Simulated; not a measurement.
NbRu: several calculations on one system

### Vibrations

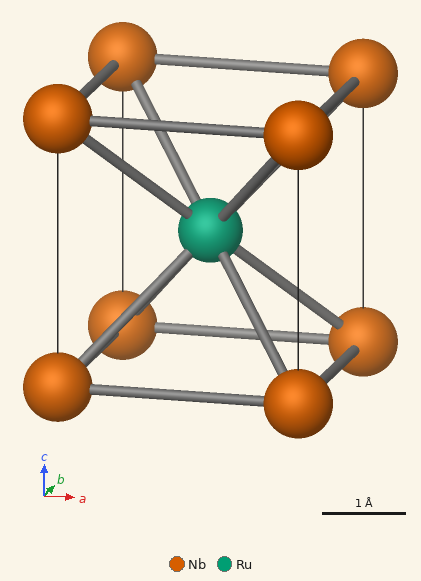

Normal modes of crystalline NbRu, space group P4/mmm (No. 123), at the zone centre. A ball-and-stick model of the cell of the calculation, seen slightly off an axis.

Level of theory: DFT PBEsol, scalar-relativistic, plane waves, PAW.

Input
```yaml
crystal:
  lattice:
    - [3.0293100009, 0.0, 0.0]
    - [0.0, 3.0293100009, 0.0]
    - [0.0, 0.0, 3.3777444518]
  atoms:
    - { symbol: Nb, position: [0.0, 0.0, 0.0] }
    - { symbol: Ru, position: [0.5, 0.5, 0.5] }
basis:
  ecutwfc: 420
kpoints:
  mp_grid: { grid: [14, 14, 12] }
hamiltonian:
  xc: pbesol
scf:
  occupations: { method: fermi_dirac, width: 0.15 }
output:
  eigenvalues: true
phonons:
  method: dfpt
  eigenvectors: true
```

Command:
```bash
dft run input.yaml --threads 1 --pin off --max-ram 3072MiB --backend cpu --events-out ev --progress --plain --runs-dir out
```

The frequencies depend somewhat on the k-mesh and the smearing.

List the optical modes.

The calculation's cell holds 2 atoms, so there are 3 optical modes, in 2 levels. The optical modes span A₂u + E_u. No level is unstable.

```
level  symmetry  frequency (cm⁻¹)         activity
    1       A₂u               145  infrared-active
    2       E_u               157  infrared-active
```

The crystal is a metal, so free carriers screen the infrared response.

The displacement patterns (one member of each degenerate set):

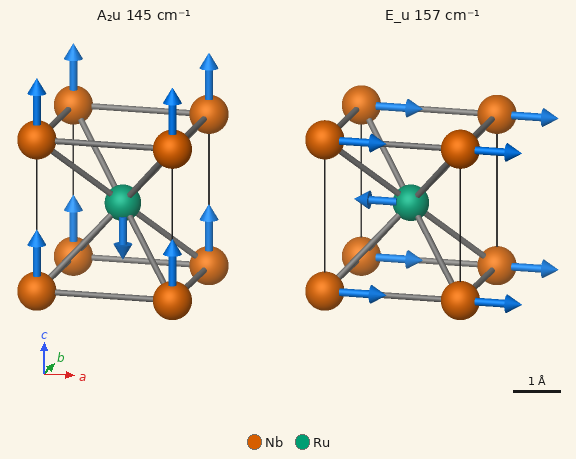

### Vibrations

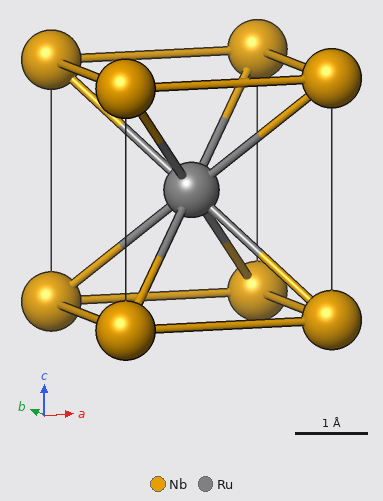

Normal modes of a crystal of NbRu at 1.02 times its rest volume, space group P4/mmm (No. 123), at the zone centre. Style: ball-and-stick. Shown: the cell of the calculation, slightly off an axis.

The calculation used an electronic-structure code, DFT PBEsol, scalar-relativistic, plane waves, PAW. (plane-wave cutoff 420 eV; k-point mesh 14 × 14 × 12; occupations fermi dirac; smearing width 0.15 eV; no spin polarisation)

The frequencies depend somewhat on the k-mesh and the smearing.

Q: List the optical modes.

A: The calculation's cell holds 2 atoms, so there are 3 optical modes, in 2 levels. The optical modes span A₂u + E_u. No level is unstable.

```json
{"level": "1", "symmetry": "A₂u", "frequency (cm⁻¹)": "133", "activity": "infrared-active"}
{"level": "2", "symmetry": "E_u", "frequency (cm⁻¹)": "147", "activity": "infrared-active"}
```

The crystal is a metal, so free carriers screen the infrared response.

The displacement patterns (one member of each degenerate set):

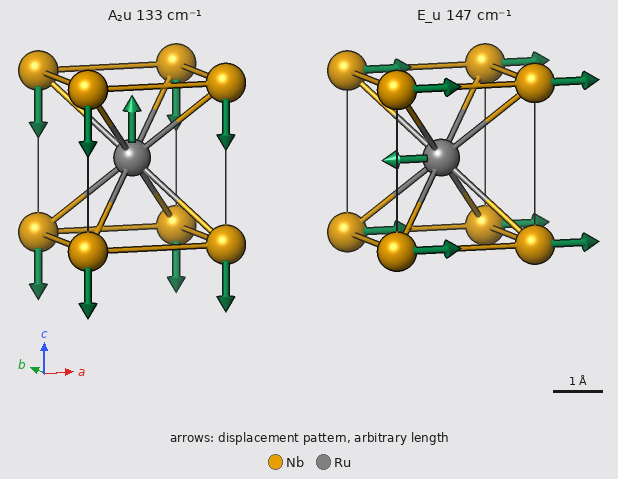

### Softest mode

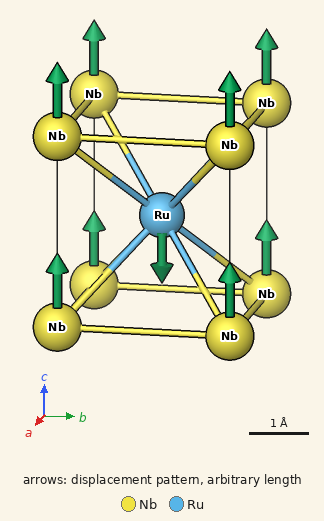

The lowest optical mode of solid NbRu at 0.98 times its rest volume, space group P4/mmm (No. 123), at the zone centre. The green arrows give the relative displacements of the atoms. The picture is a ball-and-stick view of the cell of the calculation, seen slightly off an axis.

Theory: DFT PBEsol, scalar-relativistic, plane waves, PAW.

Input file:
```yaml
crystal:
  lattice:
    - [3.0084587266, 0.0, 0.0]
    - [0.0, 3.0084587266, 0.0]
    - [0.0, 0.0, 3.3562336454]
  atoms:
    - { symbol: Nb, position: [0.0, 0.0, 0.0] }
    - { symbol: Ru, position: [0.5, 0.5, 0.5] }
basis:
  ecutwfc: 420
kpoints:
  mp_grid: { grid: [14, 14, 12] }
hamiltonian:
  xc: pbesol
scf:
  occupations: { method: fermi_dirac, width: 0.15 }
output:
  eigenvalues: true
phonons:
  method: dfpt
  eigenvectors: true
```

Run as
```bash
dft run input.yaml --threads 1 --pin off --max-ram 3072MiB --backend cpu --events-out ev --progress --plain --runs-dir out
```

The frequencies depend somewhat on the k-mesh and the smearing.

Question: Is this crystal at a minimum with respect to the drawn distortion?

Answer: Yes: this softest mode has a real frequency, and so have all others here. That speaks for this wave vector alone: the rest of the zone wasn't checked in this run. This is the A₂u mode at 157 cm⁻¹, the lowest optical level, infrared-active by symmetry. The Nb sublattice moves against the Ru sublattice, along c; the kinetic energy is shared as Nb 52 %, Ru 48 %. The crystal is a metal, so free carriers screen the infrared response.

Cost: 3 timed runs behind this (PBEsol phonon) needed 88 to 90 s of wall time each, on one thread of Arm Neoverse V2. The hosts were shared, and the program was a development build.
